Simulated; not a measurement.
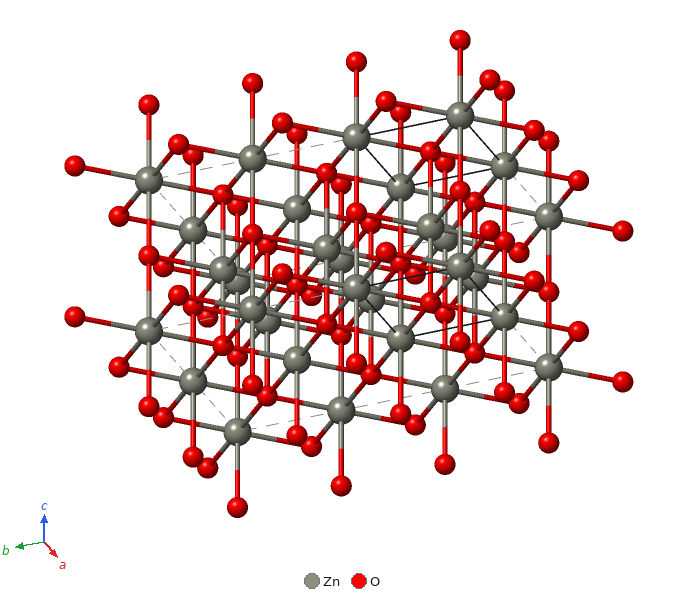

The crystal in a ball-and-stick representation, seen from a general direction. The picture spans 2×3×1 cells, one conventional unit cell being drawn with solid lines. A few atoms beyond the faces are included.

- The stoichiometry is ZnO.
- It takes space group I4/mmm (No. 139) on a body-centred tetragonal lattice.
- It has 4 atoms to the cell (2 Zn, 2 O).
- Each Zn has six O in a distorted octahedral arrangement. The neighbours of O are six Zn in a distorted octahedral arrangement.
- The bonds build a three-dimensional framework.

It goes back to a structure as deposited in the Crystallography Open Database, with elements exchanged, so it need not be a known form of the compound. The cell was then strained or its atoms displaced on purpose. An electronic-structure calculation with the program was run on it.

At this level of theory the cell isn't at rest (compressed, at 37 GPa), so its distances can differ from those at equilibrium, the more so the softer the solid.

Run time: the PBE single point behind this (2 atoms in its input) took 3.5 s (wall time) on one thread of Intel Xeon Platinum 8488C (Sapphire Rapids), with a peak memory of 0.38 GiB. The host was shared, so the time is rough. The program was a development build.
